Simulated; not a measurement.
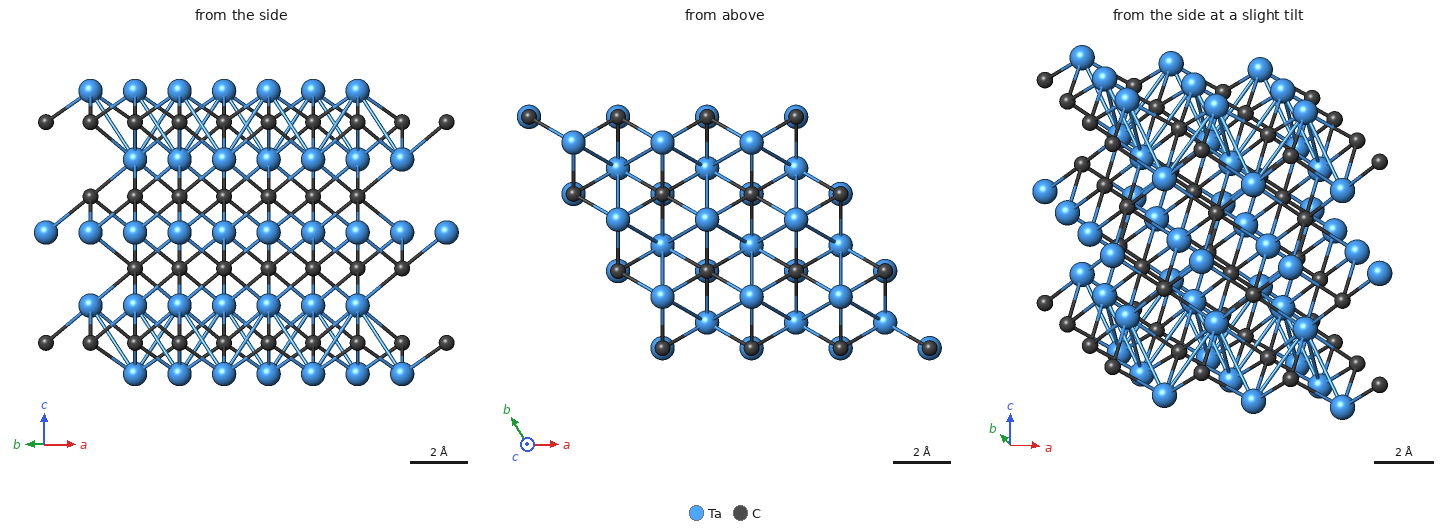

A ball-and-stick picture of a periodic slab, seen from the side, from above and from the side at a slight tilt. The surface normal points up in side views; the vacuum is left out. 3×3 cells are drawn in the plane, with atoms at the edges repeated.

The cell holds 5 Ta, 4 C. The slab was cut from bulk TaC (Fm-3m).

> Name the terminations.

The top face ends in Ta, the bottom face in Ta. The two faces are alike.

> What is the thickness of the slab?

About 10 Å from the lowest to the highest atom.

> What is the stacking of atomic planes, top to bottom?

Nine planes: Ta / C / Ta / C / Ta / C / Ta / C / Ta.

> What is the orientation of the surface?

(1 1 1).

The model was built from a structure based on an entry of the Crystallography Open Database, from which, or from its relaxed cell, a slab was cut. The atoms were relaxed in a fixed cell with the program, DFT r2SCAN, scalar-relativistic, plane waves, PAW.

Cost: the r2SCAN relaxation behind this (9 atoms in its input) took 4.9 min (wall time) on one thread (processor not recorded). The program was a development build.
